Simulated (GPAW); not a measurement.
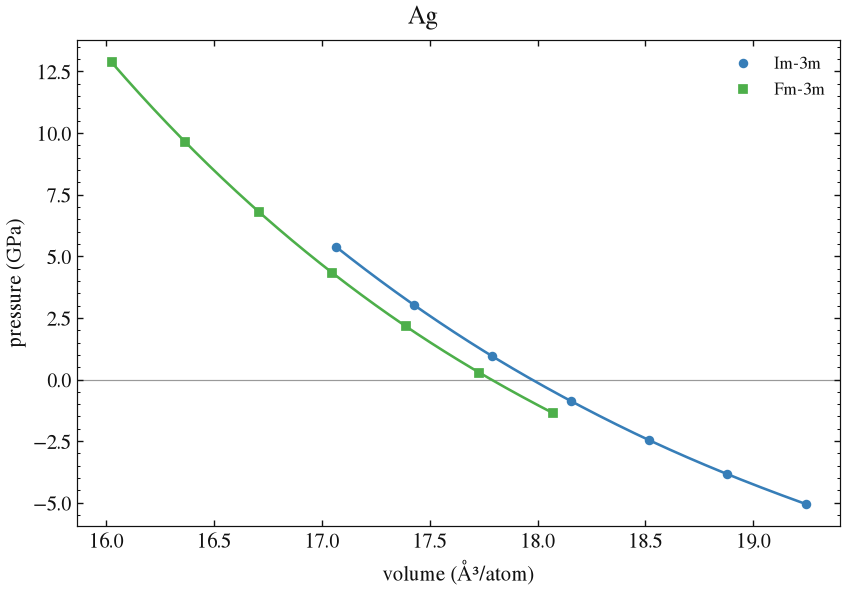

The figure shows the pressure against volume, with one curve for each structure, for Ag.

How it was computed, with GPAW 26.7.0: PAW DFT in plane waves, on a grid or in atomic orbitals, no spin polarisation; energies at scaled volumes of the given cell, shape and fractions fixed, counted from the fit's minimum, third-order Birch-Murnaghan fit. Level: PBE.

| setting | value |
| --- | --- |
| k mesh | 11×11×11 |
| occupations | Fermi–Dirac |
| smearing width | 0.05 eV |
| potentials | GPAW PAW data sets (gpaw data 1.2.1) |
| wave cutoff | 600 eV |

Tabulate the plotted points.

Im-3m:
| volume (Å³/atom) | pressure (GPa) |
| --- | --- |
| 17.06 | 5.39 |
| 17.43 | 3.02 |
| 17.79 | 0.94 |
| 18.15 | −0.87 |
| 18.52 | −2.46 |
| 18.88 | −3.84 |
| 19.24 | −5.05 |

Fm-3m:
| volume (Å³/atom) | pressure (GPa) |
| --- | --- |
| 16.03 | 12.87 |
| 16.37 | 9.64 |
| 16.71 | 6.81 |
| 17.05 | 4.33 |
| 17.39 | 2.16 |
| 17.73 | 0.28 |
| 18.07 | −1.36 |

Of two timed runs behind this (PBE equation of state), the shorter needed 47 s of wall time and the longer 67 s, on one thread of Intel Xeon 6975P-C (Granite Rapids). The hosts were shared with other jobs, which can slow a run.
